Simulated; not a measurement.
```
CELL_PARAMETERS angstrom
2.47134 0.00000 0.00000
-1.23567 2.14024 0.00000
0.00000 0.00000 3.91438
ATOMIC_POSITIONS crystal
Fe 0.66667 0.33333 0.75000
Fe 0.33333 0.66667 0.25000
```

Space group P6₃/mmc; a cell that goes back to a database of computed crystals (as listed there, or changed since), not necessarily the ambient phase; the program warned that a starting moment wasn't kept; spin-polarised, but the moments vanished.

The calculation used Kohn-Sham DFT of a periodic cell, revPBE, built-in PAW.

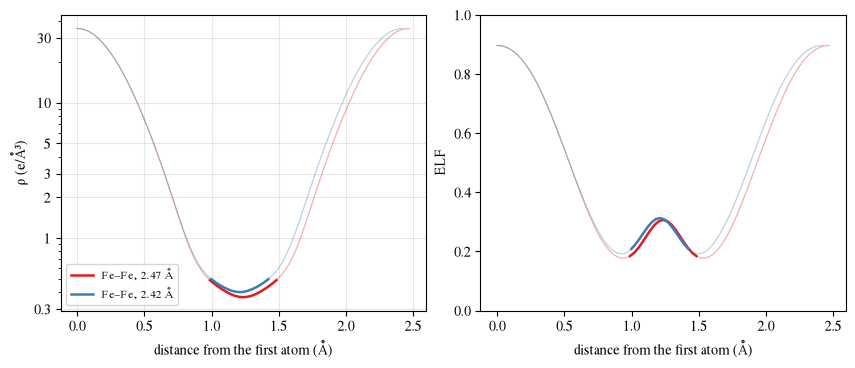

Fe. Valence pseudo-density and electron localisation function along straight lines between neighbouring atoms. Thin, pale parts lie inside the atomic spheres.

In a PAW calculation such maps are meaningful between the atoms, not at the nuclei.

Q: What can be read from the curves?

A: Fe–Fe (2.47 Å): ρ is about 0.37 e/Å³ halfway; the ELF is about 0.30 at the midpoint.
Fe–Fe (2.42 Å): ρ is about 0.4 e/Å³ halfway; the ELF is about 0.30 at the midpoint.

The revPBE cell relaxation behind this (2 atoms in its input) took 1.7 min (wall time) on 2 threads of Intel Xeon at 2.5 GHz (Skylake/Cascade Lake), with a peak memory of 0.38 GiB. The host was shared, so the time is rough. The program was a development build.
